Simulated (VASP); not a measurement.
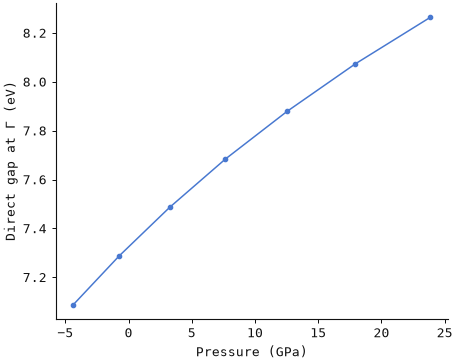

Direct gap at Γ.

System: BPO4, space group I-4 (No. 82), 6 atoms in the primitive cell. The cell is scaled at fixed shape and fractional positions. At 10.38 Å³/atom, a = 4.332 Å, c = 6.640 Å (tetragonal axes). Computed with VASP 6.6.1: PBE, VASP PAW PBE potentials, release 64 (P, O, B), no spin polarisation, no spin-orbit coupling, 9×9×9 k mesh, 520 eV cutoff, Fermi-Dirac smearing of 0.05 eV.

> How does this gap move from −4.4 GPa to 23.9 GPa?

Γ rises by 1.17 eV.

> What is the pressure coefficient?

A straight line through the points has a slope of +42 at Γ (meV per GPa). The points bend away from straight lines by up to 0.05 eV, so these are means over the range.

The values:
| pressure | Γ (eV) | volume (Å³/atom) |
| --- | --- | --- |
| −4.4 GPa | 7.09 | 11.01 |
| −0.7 GPa | 7.29 | 10.80 |
| 3.2 GPa | 7.49 | 10.59 |
| 7.7 GPa | 7.68 | 10.38 |
| 12.5 GPa | 7.88 | 10.18 |
| 17.9 GPa | 8.07 | 9.97 |
| 23.9 GPa | 8.26 | 9.76 |

The smallest gap over all k points computed is 6.89, 7.09, 7.28, 7.48, 7.68, 7.87 and 8.06 eV in turn; it lies up to 0.21 eV under the lowest value plotted. LDA, GGA and most meta-GGA functionals understate gaps. A mesh with an odd division misses points of the zone boundary, where a smaller gap can lie.

Wall-clock times with 6 atoms in the input: PBE equation of state (6 runs), 2.1 to 2.5 min each; PBE single point, 2.4 min. They ran on one MPI rank of Intel Xeon Platinum 8488C (Sapphire Rapids). Launch command: `mpirun -np 1 vasp_std > vasp.out`. This isn't a like-for-like benchmark. The hosts were shared with other jobs.
